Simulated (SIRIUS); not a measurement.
# AlN (Fm-3m) in SIRIUS: a series of runs

Aim: see how the results for AlN move with the level of theory and the settings. Levels: PBE, PBEsol. Tasks: single point, equation of state.

Everything below comes from runs of SIRIUS 7.10.0. Logs are shortened: lines on timing, memory, paths and dates and some standing lists are left out, and cuts for length are marked. The log counts tension as positive stress, the text compression.

**1. Starting point**

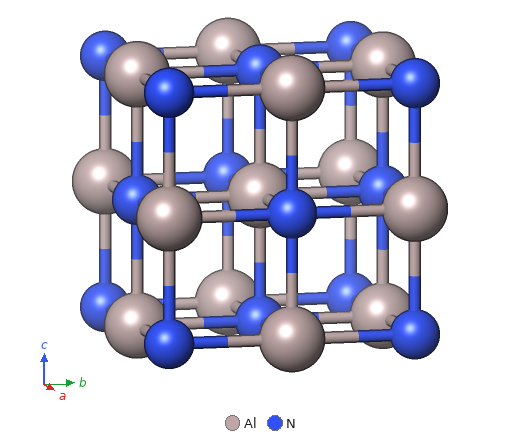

The structure, seen slightly off an axis (aluminium light grey, nitrogen blue).

Measurements of this composition are mostly on another form, of space group No. 186.

**2. Single point, PBE**

The input, sirius.json:

```json
{
  "control": {
    "processing_unit": "cpu",
    "verbosity": 2,
    "num_bands_to_print": 10,
    "print_forces": true,
    "print_stress": true
  },
  "parameters": {
    "electronic_structure_method": "pseudopotential",
    "xc_functionals": ["XC_GGA_X_PBE", "XC_GGA_C_PBE"],
    "gk_cutoff": 9.2,
    "pw_cutoff": 18.4,
    "ngridk": [11, 11, 11],
    "shiftk": [0, 0, 0],
    "smearing": "fermi_dirac",
    "smearing_width": 0.0018374661,
    "num_bands": 10,
    "num_mag_dims": 0,
    "num_dft_iter": 100,
    "energy_tol": 1e-08,
    "density_tol": 1e-06
  },
  "iterative_solver": {
    "type": "davidson",
    "min_tolerance": 1e-09,
    "tolerance_scale": [0.1, 0.25]
  },
  "mixer": {
    "type": "anderson",
    "beta": 0.7,
    "max_history": 8
  },
  "settings": {
    "tol_ne": 1e-10,
    "pseudo_grid_cutoff": 6.5
  },
  "unit_cell": {
    "lattice_vectors": [
      [0.0, 3.844681815621, 3.844681815621],
      [3.844681815621, 0.0, 3.844681815621],
      [3.844681815621, 3.844681815621, 0.0]
    ],
    "atom_coordinate_units": "lattice",
    "atom_types": ["Al", "N"],
    "atom_files": {
      "Al": "Al.json",
      "N": "N.json"
    },
    "atoms": {
      "Al": [
        [0.5, 0.5, 0.5]
      ],
      "N": [
        [0.0, 0.0, 0.0]
      ]
    }
  }
}
```

Potentials or basis: PseudoDojo 0.4.1 PBE standard (scalar relativistic).

Launch:

```console
> upf_to_json Al.upf
> upf_to_json N.upf
> OMP_NUM_THREADS=1 sirius.scf --input=sirius.json --output=out.json --task=0
```

Log:

```text
[info] SIRIUS version : 7.10.0
[info] number of MPI ranks           : 1
[info] MPI grid                      : 1 1
[info] maximum number of OMP threads : 1
[fft] FFT context for density and potential
[fft] =====================================
[fft]   comm size                             : 1
[fft]   plane wave cutoff                     : 18.4
[fft]   grid size                             : 36 36 36   total : 46656
[fft]   grid limits                           : -17 18   -17 18   -17 18
[fft]   number of G-vectors within the cutoff : 6020
[fft]   local number of G-vectors             : 6020
[fft]   number of G-shells                    : 357
[fft] FFT context for coarse grid
[fft] =====================================
[fft]   comm size                             : 1
[fft]   plane wave cutoff                     : 18.4
[fft]   grid size                             : 36 36 36   total : 46656
[fft]   grid limits                           : -17 18   -17 18   -17 18
[fft]   number of G-vectors within the cutoff : 6020
[fft]   local number of G-vectors             : 6020
[fft]   number of G-shells                    : 357
[unit cell] lattice vectors
[unit cell]   a1 :       0.0000000000      3.8446818156      3.8446818156
[unit cell]   a2 :       3.8446818156      0.0000000000      3.8446818156
[unit cell]   a3 :       3.8446818156      3.8446818156      0.0000000000
[unit cell] reciprocal lattice vectors
[unit cell]   b1 :      -0.8171268272      0.8171268272      0.8171268272
[unit cell]   b2 :       0.8171268272     -0.8171268272      0.8171268272
[unit cell]   b3 :       0.8171268272      0.8171268272     -0.8171268272
[unit cell] unit cell volume :       113.66093031 [a.u.^3]
[unit cell] 1/sqrt(omega)    :         0.09379818
[unit cell] MT volume        :         0.00000000 ( 0.00%)
[unit cell] IT volume        :       113.66093031 (100.00%)
[unit cell] number of atom types : 2
[unit cell] type id : 0 symbol : Al mt_radius :  18.750000 num_atoms : 1
[unit cell] type id : 1 symbol :  N mt_radius :  10.570000 num_atoms : 1
[unit cell] total number of atoms : 2
[unit cell] number of symmetry classes : 2
[unit cell] number of PAW atoms : 0
[unit cell] atom id  type id  class id             position                      vector_field
[unit cell] ------------------------------------------------------------------------------------------
[unit cell]      0        0        0      0.50000   0.50000   0.50000      0.00000   0.00000   0.00000
[unit cell]      1        1        1      0.00000   0.00000   0.00000      0.00000   0.00000   0.00000
[unit cell] atom id         position (Cartesian, a.u.)
[unit cell] ---------------------------------------------
[unit cell]      0       3.844682    3.844682    3.844682
[unit cell]      1       0.000000    0.000000    0.000000
[unit cell] class id : 0 atom id : 0
[unit cell] class id : 1 atom id : 1
[unit cell] minimum bond length:     3.844682
[unit cell] total number of pseudo wave-functions: 8
[sym] space group number   : 225
[sym] international symbol : Fm-3m
[sym] Hall symbol          : -F 4 2 3
[sym] space group transformation matrix :
[sym]   0.0000  0.5000  0.5000
[sym]   0.5000  0.0000  0.5000
[sym]   0.5000  0.5000  0.0000
[sym] space group origin shift :
[sym]   0.0000  0.0000  0.0000
[sym] number of space group operations  : 48
[sym] number of magnetic group operations : 48
[sym] metric tensor error: 0.0000e+00
[sym] rotation matrix error: 4.4409e-16
[sym] symmetry operations
[... list of symmetry operations ...]
[... 199 lines left out ...]
[find] Total energy                   :     -12.78195261 (Ha),     -25.56390522 (Ry)
[find] Free energy (E-TS)             :     -12.78195261 (Ha),     -25.56390522 (Ry)
[find] band gap (eV)                  :       4.47056684
[find] Efermi                         :       0.47371567
[find] iteration : 2, RMS : 3.974681478665e-03, energy difference : -1.820293012916e-02
[find] Hartree energy of density residual : 3.078067790710e-04
[find] | SCF iteration   3 out of 100|
[diagonalize] iterative solver tolerance (occupied, empty): 0.00015625 0.00015625
[diagonalize] average number of iterations: 3.07143
[find] Total energy                   :     -12.78259274 (Ha),     -25.56518549 (Ry)
[find] Free energy (E-TS)             :     -12.78259274 (Ha),     -25.56518549 (Ry)
[find] band gap (eV)                  :       4.70356779
[find] Efermi                         :       0.47012884
[find] iteration : 3, RMS : 1.507501074922e-03, energy difference : -6.401354192604e-04
[find] Hartree energy of density residual : 1.286107384170e-04
[find] | SCF iteration   4 out of 100|
[diagonalize] iterative solver tolerance (occupied, empty): 3.90625e-05 3.90625e-05
[... 47 lines left out ...]
[find] Free energy (E-TS)             :     -12.78264968 (Ha),     -25.56529935 (Ry)
[find] band gap (eV)                  :       4.61517200
[find] Efermi                         :       0.51801946
[find] iteration : 9, RMS : 9.205886132477e-07, energy difference : -5.127471780497e-09
[find] Hartree energy of density residual : 5.028000218046e-11
[find] | SCF iteration  10 out of 100|
[diagonalize] iterative solver tolerance (occupied, empty): 9.53674e-09 9.53674e-09
[diagonalize] average number of iterations: 2.80357
[find] Total energy                   :     -12.78264968 (Ha),     -25.56529935 (Ry)
[find] Free energy (E-TS)             :     -12.78264968 (Ha),     -25.56529935 (Ry)
[find] band gap (eV)                  :       4.61510778
[find] Efermi                         :       0.51802010
[find] iteration : 10, RMS : 2.434399685886e-07, energy difference : -6.689830911455e-10
[find] Hartree energy of density residual : 4.781315652254e-12
[find] bands are converged : true
[find] iterative solver converged : false
[find] +------------------------------+
[find] | SCF iteration  11 out of 100|
[find] +------------------------------+
[diagonalize] iterative solver tolerance (occupied, empty): 2.38419e-09 2.38419e-09
[diagonalize] average number of iterations: 1.82143
[diagonalize] Lowest band energies
[diagonalize] ik:    0   -0.235989    0.402069    0.402069    0.402069    0.601368    0.848649    0.848649    0.848649    1.034449    1.054449
[diagonalize] ik:    1   -0.229868    0.370644    0.398452    0.398452    0.621499    0.819069    0.857649    0.857649    0.998467    0.998467
[diagonalize] ik:    2   -0.211964    0.302414    0.389349    0.389349    0.648291    0.793584    0.866487    0.866487    0.969728    0.969728
[diagonalize] ik:    3   -0.183991    0.225389    0.378527    0.378527    0.646824    0.813839    0.845032    0.845032    1.007270    1.015810
[diagonalize] ik:    4   -0.150461    0.155141    0.369468    0.369468    0.633635    0.819402    0.819402    0.851908    0.994911    1.077117
[diagonalize] ...
[diagonalize] ik:   51   -0.080830    0.156316    0.237777    0.292705    0.621127    0.692465    0.875283    0.928603    1.030908    1.226990
[diagonalize] ik:   52   -0.107364    0.176076    0.247316    0.311873    0.693633    0.736423    0.779513    0.910589    1.031422    1.140961
[diagonalize] ik:   53   -0.089414    0.167463    0.223611    0.296730    0.694909    0.754346    0.801763    0.884542    1.061733    1.103830
[diagonalize] ik:   54   -0.082620    0.168709    0.232615    0.273113    0.666534    0.724381    0.833142    0.895037    1.056237    1.162038
[diagonalize] ik:   55   -0.079905    0.188356    0.198842    0.273681    0.686126    0.770546    0.813744    0.858267    1.075165    1.117200
[find] Charges and magnetic moments
[find] --------------------------------------------------------------------------------
[find] total charge          : 8.000000
[find] Energy
[find] --------------------------------------------------------------------------------
[find] valence_eval_sum               :       1.36649355
[find] <rho|V^{XC}>                   :      -4.67310700
[find] <rho|E^{XC}>                   :      -4.28646614
[find] <mag|B^{XC}>                   :       0.00000000
[find] <rho|V^{H}>                    :       4.54712348
[find] one-electron contribution      :       1.49247707 (Ha),       2.98495414 (Ry)
[find] hartree contribution           :       2.27356174
[find] xc contribution                :      -4.28646614
[find] ewald contribution             :     -12.26221740
[find] PAW contribution               :       0.00000000
[find] smearing (-TS)                 :      -0.00000000
[find] SCF correction                 :      -0.00000494
[find] Total energy                   :     -12.78264968 (Ha),     -25.56529935 (Ry)
[find] Free energy (E-TS)             :     -12.78264968 (Ha),     -25.56529935 (Ry)
[find] band gap (eV)                  :       4.61509310
[find] Efermi                         :       0.51802034
[find] iteration : 11, RMS : 2.168480369885e-07, energy difference : -1.287681072881e-10
[find] Hartree energy of density residual : 1.872883672262e-12
[find] bands are converged : true
[find] iterative solver converged : true
[find] converged after 12 SCF iterations!
[find] Charges and magnetic moments
[find] --------------------------------------------------------------------------------
[find] total charge          : 8.000000
[find] Energy
[find] --------------------------------------------------------------------------------
[find] valence_eval_sum               :       1.36649355
[find] <rho|V^{XC}>                   :      -4.67310700
[find] <rho|E^{XC}>                   :      -4.28646614
[find] <mag|B^{XC}>                   :       0.00000000
[find] <rho|V^{H}>                    :       4.54712348
[find] one-electron contribution      :       1.49247707 (Ha),       2.98495414 (Ry)
[find] hartree contribution           :       2.27356174
[find] xc contribution                :      -4.28646614
[find] ewald contribution             :     -12.26221740
[find] PAW contribution               :       0.00000000
[find] smearing (-TS)                 :      -0.00000000
[find] SCF correction                 :      -0.00000494
[find] Total energy                   :     -12.78264968 (Ha),     -25.56529935 (Ry)
[find] Free energy (E-TS)             :     -12.78264968 (Ha),     -25.56529935 (Ry)
[find] band gap (eV)                  :       4.61509310
[find] Efermi                         :       0.51802034
[ground_state] === stress tensor components [kbar] ===
[ground_state] === stress_kin ===
[ground_state] -14292.582068   -0.000000    0.000000
[ground_state]    -0.000000-14292.582068    0.000000
[ground_state]     0.000000    0.000000-14292.582068
[ground_state] === stress_har ===
[ground_state] -1961.696859   -0.000000    0.000000
[ground_state]    -0.000000-1961.696859    0.000000
[ground_state]     0.000000    0.000000-1961.696859
[ground_state] === stress_ewald ===
[ground_state] 10580.206794    0.000000   -0.000000
[ground_state]     0.00000010580.206794   -0.000000
[ground_state]    -0.000000   -0.00000010580.206794
[ground_state] === stress_vloc ===
[ground_state]  1088.446594    0.000000    0.000000
[ground_state]     0.000000 1088.446594   -0.000000
[ground_state]     0.000000   -0.000000 1088.446594
[ground_state] === stress_xc ===
[ground_state]  1086.340979    0.000000   -0.000000
[ground_state]     0.000000 1086.340979   -0.000000
[ground_state]    -0.000000   -0.000000 1086.340979
[ground_state] === stress_core ===
[ground_state]  2138.867943    0.000000   -0.000000
[ground_state]     0.000000 2138.867943   -0.000000
[ground_state]    -0.000000   -0.000000 2138.867943
[ground_state] === stress_nonloc ===
[ground_state]  1363.517475    0.000000   -0.000000
[ground_state]     0.000000 1363.517475   -0.000000
[ground_state]    -0.000000   -0.000000 1363.517475
[ground_state] === stress_us_nl ===
[ground_state]  1363.517475    0.000000   -0.000000
[ground_state]     0.000000 1363.517475   -0.000000
[ground_state]    -0.000000   -0.000000 1363.517475
[ground_state] === stress_total ===
[ground_state]     3.100857   -0.000000   -0.000000
[ground_state]    -0.000000    3.100857    0.000000
[ground_state]    -0.000000    0.000000    3.100857
[ground_state] ==== total Forces in Ha/bohr =====
[ground_state] atom:    0, force:       0.0000000      0.0000000      0.0000000
[... 14 lines left out ...]
[ground_state] atom:    0, force:       0.0000000      0.0000000      0.0000000
[ground_state] atom:    1, force:       0.0000000      0.0000000      0.0000000
[~DFT_ground_state] local op. applied: 16466
[~DFT_ground_state] evp. work count: 7047.72
[~DFT_ground_state] number of iterative solver steps: 1904
```

Run time: 19 s. Hardware: 1 thread of Arm Neoverse V2, shared host; peak memory 0.27 GiB.

Results:

```
Free energy            : -347.8336 eV
Pressure               : -0.3 GPa
Band gap on the k mesh : 4.62 eV
```

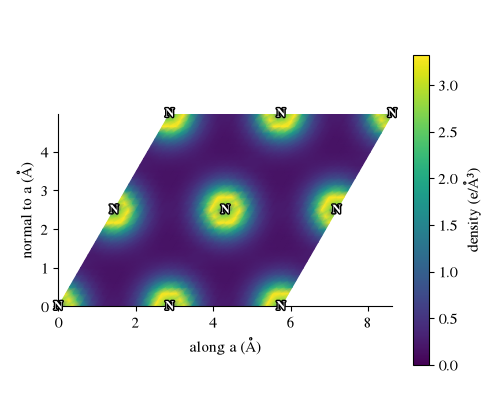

Electron density as the program wrote it (valence pseudo-density with augmentation) in the ac plane at y = 0.000 (fractional), which holds N.

Caveat: an odd mesh through Γ misses points on the zone boundary, where band edges often lie.

**3. Single point, PBEsol**

sirius.json, as its differences from that of step 2:

```diff
@@ -10,3 +10,3 @@
     "electronic_structure_method": "pseudopotential",
-    "xc_functionals": ["XC_GGA_X_PBE", "XC_GGA_C_PBE"],
+    "xc_functionals": ["XC_GGA_X_PBE_SOL", "XC_GGA_C_PBE_SOL"],
     "gk_cutoff": 9.2,
```

Potentials or basis: PseudoDojo 0.4.1 PBEsol standard (scalar relativistic).

Launch:

```console
> upf_to_json Al.upf
> upf_to_json N.upf
> OMP_NUM_THREADS=1 sirius.scf --input=sirius.json --output=out.json --task=0
```

Log:

```text
[info] SIRIUS version : 7.10.0
[info] number of MPI ranks           : 1
[info] MPI grid                      : 1 1
[info] maximum number of OMP threads : 1
[fft] FFT context for density and potential
[fft] =====================================
[fft]   comm size                             : 1
[fft]   plane wave cutoff                     : 18.4
[fft]   grid size                             : 36 36 36   total : 46656
[fft]   grid limits                           : -17 18   -17 18   -17 18
[fft]   number of G-vectors within the cutoff : 6020
[fft]   local number of G-vectors             : 6020
[fft]   number of G-shells                    : 357
[fft] FFT context for coarse grid
[fft] =====================================
[fft]   comm size                             : 1
[fft]   plane wave cutoff                     : 18.4
[fft]   grid size                             : 36 36 36   total : 46656
[fft]   grid limits                           : -17 18   -17 18   -17 18
[fft]   number of G-vectors within the cutoff : 6020
[fft]   local number of G-vectors             : 6020
[fft]   number of G-shells                    : 357
[unit cell] lattice vectors
[unit cell]   a1 :       0.0000000000      3.8446818156      3.8446818156
[unit cell]   a2 :       3.8446818156      0.0000000000      3.8446818156
[... 368 lines left out ...]
[find] <rho|V^{XC}>                   :      -4.65682180
[find] <rho|E^{XC}>                   :      -4.24954584
[find] <mag|B^{XC}>                   :       0.00000000
[find] <rho|V^{H}>                    :       4.48211944
[find] one-electron contribution      :       1.51273842 (Ha),       3.02547685 (Ry)
[find] hartree contribution           :       2.24105972
[find] xc contribution                :      -4.24954584
[find] ewald contribution             :     -12.26221740
[find] PAW contribution               :       0.00000000
[find] smearing (-TS)                 :      -0.00000000
[find] SCF correction                 :      -0.00000081
[find] Total energy                   :     -12.75796591 (Ha),     -25.51593183 (Ry)
[find] Free energy (E-TS)             :     -12.75796591 (Ha),     -25.51593183 (Ry)
[find] band gap (eV)                  :       4.53794773
[find] Efermi                         :       0.51373097
[ground_state] === stress tensor components [kbar] ===
[ground_state] === stress_kin ===
[ground_state] -14234.409846   -0.000000    0.000000
[ground_state]    -0.000000-14234.409846    0.000000
[ground_state]     0.000000    0.000000-14234.409846
[ground_state] === stress_har ===
[ground_state] -1933.653147   -0.000000    0.000000
[ground_state]    -0.000000-1933.653147    0.000000
[ground_state]     0.000000    0.000000-1933.653147
[ground_state] === stress_ewald ===
[ground_state] 10580.206794    0.000000   -0.000000
[ground_state]     0.00000010580.206794   -0.000000
[ground_state]    -0.000000   -0.00000010580.206794
[ground_state] === stress_vloc ===
[ground_state]  1154.689169    0.000000    0.000000
[ground_state]     0.000000 1154.689169   -0.000000
[ground_state]     0.000000   -0.000000 1154.689169
[ground_state] === stress_xc ===
[ground_state]  1070.781403    0.000000   -0.000000
[ground_state]     0.000000 1070.781403   -0.000000
[ground_state]    -0.000000   -0.000000 1070.781403
[ground_state] === stress_core ===
[ground_state]  2137.104065    0.000000   -0.000000
[ground_state]     0.000000 2137.104065   -0.000000
[ground_state]    -0.000000   -0.000000 2137.104065
[ground_state] === stress_nonloc ===
[ground_state]  1272.467543    0.000000    0.000000
[ground_state]     0.000000 1272.467543   -0.000000
[ground_state]     0.000000   -0.000000 1272.467543
[ground_state] === stress_us_nl ===
[ground_state]  1272.467543    0.000000    0.000000
[ground_state]     0.000000 1272.467543   -0.000000
[ground_state]     0.000000   -0.000000 1272.467543
[ground_state] === stress_total ===
[ground_state]    47.185982   -0.000000    0.000000
[ground_state]    -0.000000   47.185982    0.000000
[ground_state]     0.000000    0.000000   47.185982
[ground_state] ==== total Forces in Ha/bohr =====
[ground_state] atom:    0, force:       0.0000000      0.0000000      0.0000000
[... 14 lines left out ...]
[ground_state] atom:    0, force:       0.0000000      0.0000000      0.0000000
[ground_state] atom:    1, force:       0.0000000      0.0000000      0.0000000
[~DFT_ground_state] local op. applied: 16431
[~DFT_ground_state] evp. work count: 7030.04
[~DFT_ground_state] number of iterative solver steps: 1875
```

Run time: 23 s. Hardware: 1 thread of Arm Neoverse V1, shared host; peak memory 0.27 GiB.

Results:

| Property | Result |
| --- | --- |
| Free energy | -347.1619 eV |
| Pressure | -4.7 GPa |
| Band gap on the k mesh | 4.54 eV |

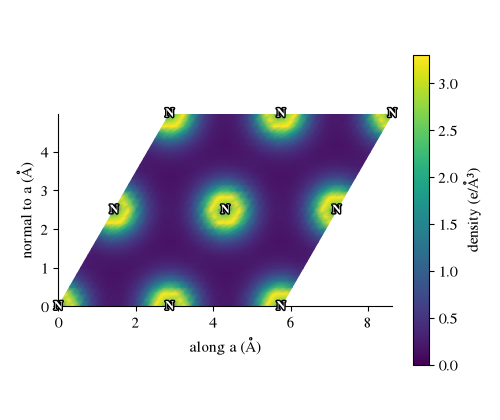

Electron density as the program wrote it (valence pseudo-density with augmentation) in the ac plane at y = 0.000 (fractional), which holds N.

Caveat: an odd mesh through Γ misses points on the zone boundary, where band edges often lie. A hybrid or GW would open this gap; PBEsol tends to underestimate it.

[end of part 1 of 2]
